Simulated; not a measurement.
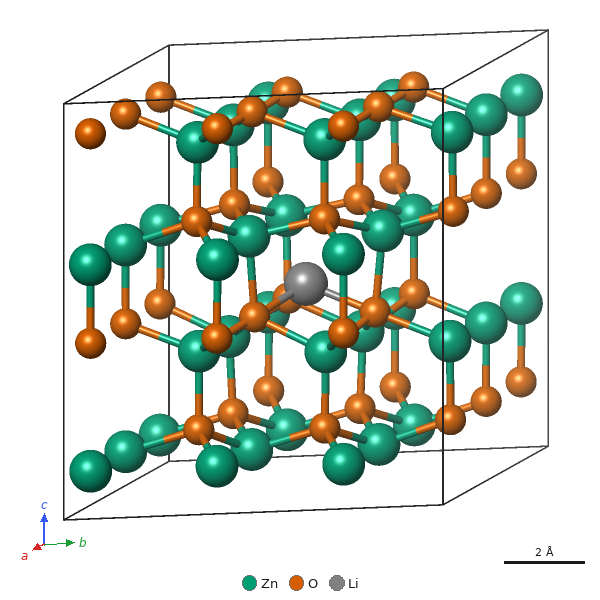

An orthographic ball-and-stick view of the structure, slightly off an axis. Thin lines show the supercell, with boundary atoms drawn in all their periodic places. The host is ZnO, in a cell of 72 sites, and the cell carries a charge of +1.

Find the defect and describe its site.

An interstitial lithium atom. It is bonded to three O in a trigonal pyramidal arrangement at about 1.9 Å.

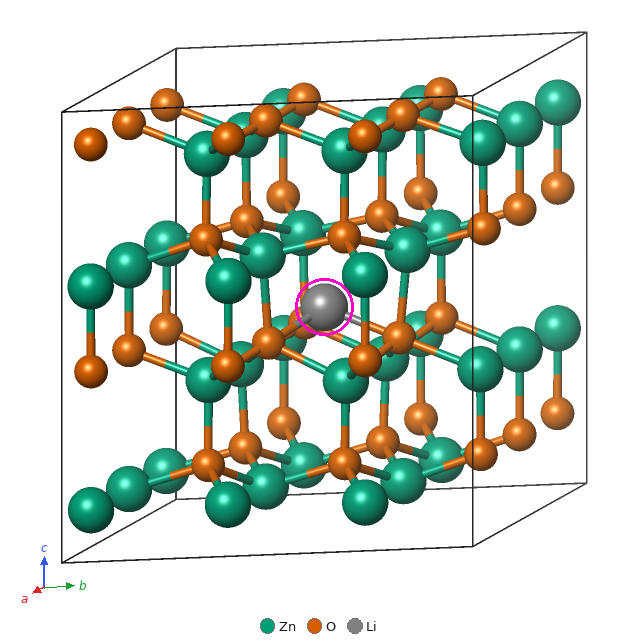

The same cell with a ring at the defect's site.

The atoms were relaxed in the host's cell with the program, DFT PBE, scalar-relativistic, plane waves, PAW.

Cost: the PBE relaxation behind this (73 atoms in its input) took 19 s (wall time) on 4 threads of Arm Neoverse V2, with a peak memory of 1.3 GiB. The machine was shared, so the time is rough. The program was a development build.
